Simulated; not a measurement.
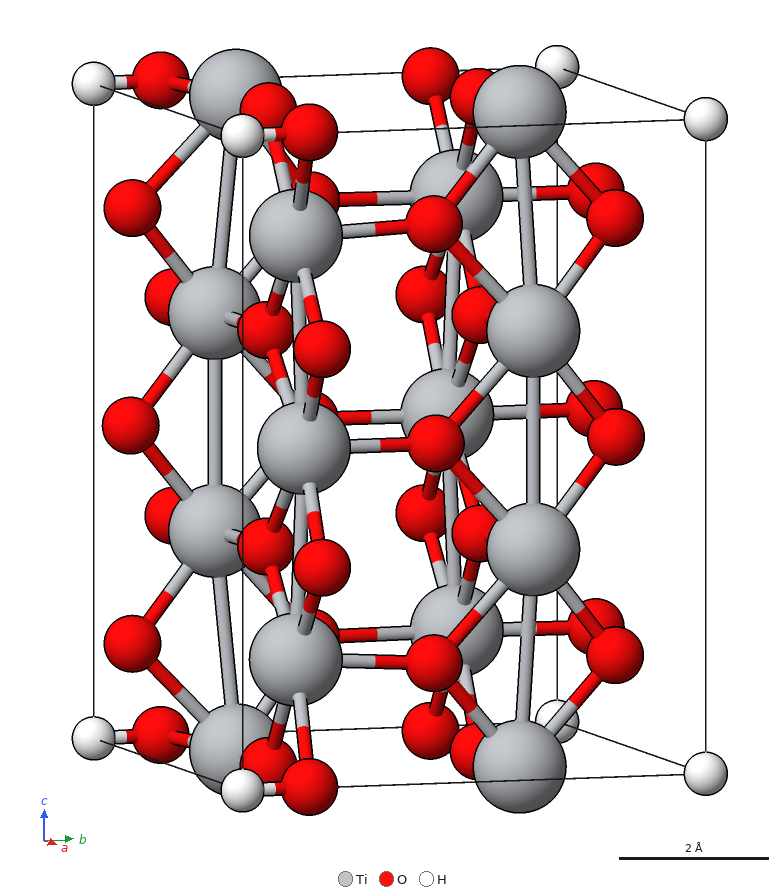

Ball-and-stick representation of a periodic structure, projected slightly off an axis. One simulation cell is outlined, and atoms on its boundary appear in each equivalent place. Cell: a = 6.567 Å, b = 6.567 Å, c = 8.892 Å, α = 90.00°, β = 90.00°, γ = 90.00°.

The formula is Ti12HO24. Content of the cell: 12 Ti, 1 H, 24 O (Z = 1).

Source of the structure: a structure listed in the Materials Project, repeated into a supercell with a point defect put in. Later steps of the study changed the cell or its atoms. It was run through an electronic-structure code as a DFT input.

Timing: the PBE path search behind this needed 6.1 min of wall time on 8 threads of Intel Xeon Platinum 8488C (Sapphire Rapids). Shared host; development build.
